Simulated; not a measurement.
# Run report: AlN, geometry relaxation (part 4 of 4)

AlN (6 atoms in the cell); DFT PBEsol, scalar-relativistic, plane waves, PAW, spin-polarised; cutoff 420 eV, 1×1×1 k-mesh, Gaussian smearing of 0.05 eV, collinear spins. The structure derives from a Materials Project entry. It belongs to a series of runs on one base structure; here: cluster of 6 atoms cut as a sphere about point 0.06 0.10 0.03.

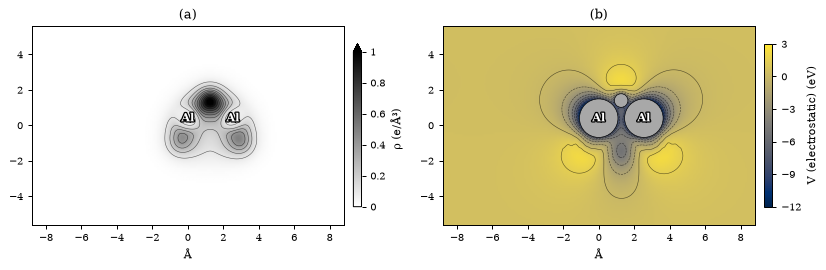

Figure 1. (a) valence charge density (pseudo); (b) electrostatic potential (local pseudopotential plus Hartree) felt by an electron on the (11̄0) plane of the calculation cell, a cut from vacuum to vacuum. Grey discs, where drawn, cover atomic cores. Atoms in the plane: Al. Al–Al (2.55 Å): ρ at the midpoint is about 0.39 e/Å³, a local maximum along the line. The density dies away to nearly zero in the vacuum. In a PAW calculation such maps are meaningful between the atoms, not at the nuclei.

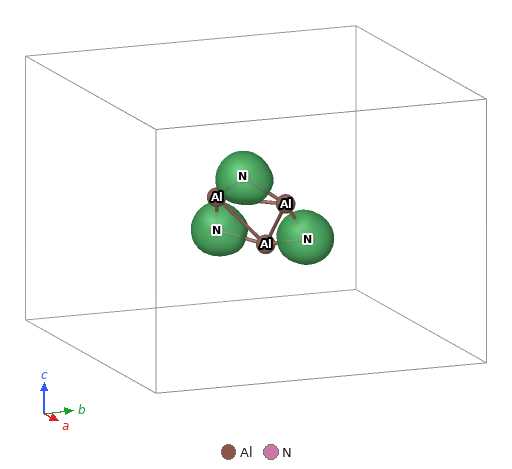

Figure 2. Isosurface of the valence electron density at 0.5 e/Å³ (green), seen slightly off an axis. Sticks mark near contacts. At this value the density breaks into separate islands; it holds about 55 % of the electrons treated as valence. It is pinched off along the Al–Al (2.55 Å) contacts. On the grid the lowest density along these lines, outside the cores, is 0.67 e/Å³ (Al–N, 1.76 Å) and 0.36 e/Å³ (Al–Al, 2.55 Å).

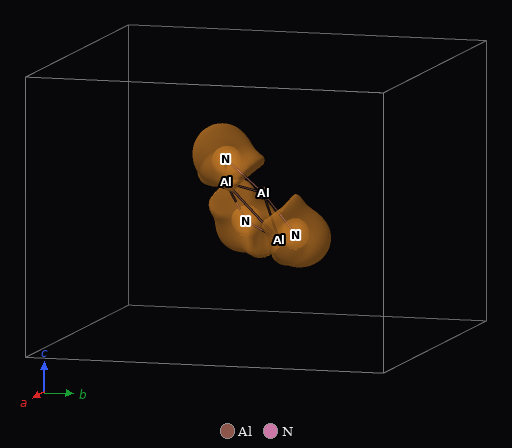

Figure 3. Isosurface of the electron localisation function at 0.75 (orange), seen slightly off an axis. Core shells and regions of very low density are left out. Sticks mark near contacts. Counts are for one cell; the picture repeats the cell along the surface.  Values along some short contacts: Al–N (1.76 Å): the ELF is about 0.75 at the midpoint. Al–Al (2.55 Å): the ELF peaks at about 0.60 between the atoms.

This output came from the following input.

## Input file
```yaml
crystal:
  lattice:
    - [11.8, 0.0, 0.0]
    - [0.0, 12.1, 0.0]
    - [0.0, 0.0, 12.4]
  atoms:
    - { symbol: Al, position: [0.453629638, 0.3643379491, 0.5441266348], spin: 0.4 }
    - { symbol: "N", position: [0.546370362, 0.4547793164, 0.6323799045], spin: 0.4 }
    - { symbol: Al, position: [0.453629638, 0.5452206836, 0.3676200955], spin: 0.4 }
    - { symbol: "N", position: [0.546370362, 0.6356620509, 0.4558733652], spin: 0.4 }
    - { symbol: "N", position: [0.360888914, 0.4547793164, 0.4558733652], spin: 0.4 }
    - { symbol: Al, position: [0.639111086, 0.5452206836, 0.5441266348], spin: 0.4 }
basis:
  ecutwfc: 420
kpoints:
  mp_grid: { grid: [1, 1, 1] }
hamiltonian:
  xc: pbesol
scf:
  occupations: { method: gaussian, width: 0.05 }
output:
  forces: true
  eigenvalues: true
  populations: true
  write_density: true
  write_potential: true
  elf: true
  volumetric_format: npy
magnetization:
  spin_polarized: true
relax:
  adjacent_minimum: "off"
  f_tol: 0.03
  max_steps: 40
```

Launched with:
```bash
dft run input.yaml --threads 4 --pin off --max-ram 11264MiB --backend cpu --events-out ev --progress --plain --runs-dir out
```

## Summary

| quantity | value |
| --- | --- |
| outcome | converged |
| electrons treated | 24 |
| free energy | −2703.3457 eV |
| Fermi energy | −4.575 eV |
| gap on the k-point mesh | 1.49 eV |
| net moment of the cell | 0.00 μB |
| integrated absolute moment | 0.00 μB |
| final volume | 1770.47 Å³ |
| largest force (length of the vector) at the end | 0.010 eV/Å |
| hardware | 4 threads of AMD EPYC (Zen 5), 16 GiB of memory available, shared host |
| wall time | 23 s (CPU time 85 s) |
| peak memory | 1.3 GiB |

## Remarks

The electronic state found may not be the lowest one. Notes on the run: a screening estimate came out negative during mixing; starting moments were lost or changed; the exchange-correlation potential is rough where the density is thin.
